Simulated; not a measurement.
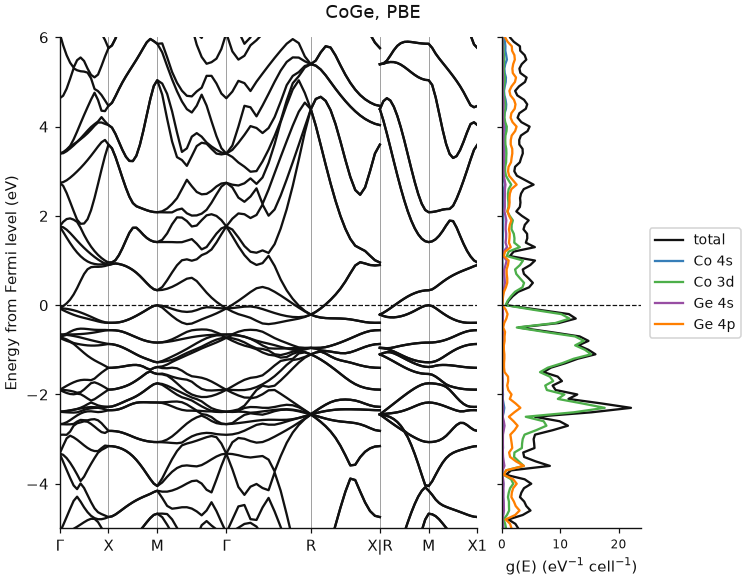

Band structure and density of states. Energies are counted from the Fermi level. The partial curves are projected on Löwdin-orthogonalised atomic shells.

System: CoGe, space group P2_13, 8 atoms in the cell.

Computed with an electronic-structure code: DFT PBE, scalar-relativistic, plane waves, PAW, no spin polarisation, 8×8×8 k mesh, 420 eV cutoff.

Question: Metal, semiconductor or insulator?

Answer: A metal: bands cross the Fermi level along this path.

Question: What is the density of states at the Fermi level?

Answer: The density of states at the Fermi level isn't well fixed here: it changes fast, and within 0.3 eV it runs from 0.71 to 13 per eV and cell.

Question: What closes the gap that the band count would allow?

Answer: The first band beyond the electron count dips to 0.21 eV below the Fermi level at R, under the top of the band before it at M: an overlap of 0.21 eV. The holes that balance these electrons are too few to show here, so the Fermi level is uncertain on this mesh.

Question: Which levels at X1 lie nearest to the Fermi level?

Answer: At X1 the nearest levels lie 0.39 eV below and 0.90 eV above the Fermi level.

The run has no spin polarisation, so a magnetic state may lie lower.

Time and hardware: the PBE single point behind this (8 atoms in its input) took 8.3 min of wall time on one thread of Intel Xeon at 2.5 GHz (Skylake/Cascade Lake), with a peak memory of 0.75 GiB. The command was `dft run input.yaml --threads 1 --pin off --max-ram 2560MiB --backend cpu --events-out ev --progress --plain --runs-dir out`. The host was shared, and the program was a development build.
